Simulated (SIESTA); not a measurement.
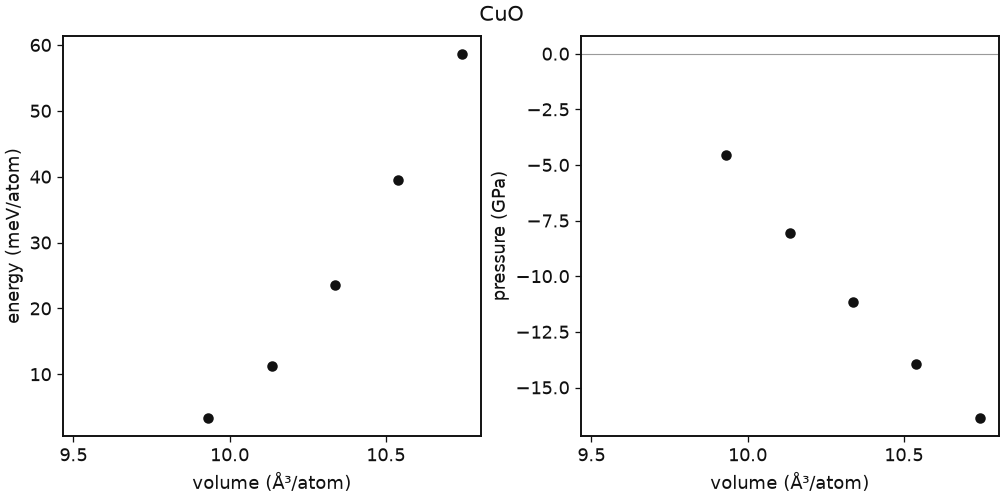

The plot gives the computed energy and pressure against volume for CuO, space group C2/c (No. 15).

Structure:
```
Cu O
1.0
     2.34185   -1.71130    0.00000
     2.34185    1.71130    0.00000
    -0.85003    0.00000    5.05787
Cu O
2 2
Direct
  0.50000 0.00000 0.50000
  0.00000 0.50000 0.00000
  0.41840 0.58160 0.75000
  0.58160 0.41840 0.25000
```

How it was computed, with SIESTA 5.4.2: DFT in numerical atomic orbitals with pseudopotentials, no spin polarisation; energies at scaled volumes of the given cell, shape and fractions fixed, counted from the fit's minimum, third-order Birch-Murnaghan fit. Level: LDA.

- k mesh: 10×10×5
- occupations: Fermi–Dirac
- smearing width: 0.05 eV
- potentials: PseudoDojo 0.4 standard, converted to PSML, two zetas on semicore shells
- program settings: basis DZP, mesh cutoff 800 Ry

The points at volume 9.53 Å³/atom and 9.73 Å³/atom are left out of the plot. What values does the calculation give there?

| volume (Å³/atom) | energy (meV/atom) | pressure (GPa) |
| --- | --- | --- |
| 9.53 | 2.08 | 3.91 |
| 9.73 | 0.04 | −0.58 |

Limits of the calculation: mulliken charges mean little with such far-reaching orbitals; short basis over semicore shells; the atomic fractions, and in a volume scan the shape, are frozen while scaling, which makes layered, chain and framework solids too stiff.

Time and hardware: the LDA equation of state behind this (4 atoms in its input) took 5.9 min (wall time) on one thread of Intel Xeon Platinum 8488C (Sapphire Rapids). The host was shared, so the time is rough.
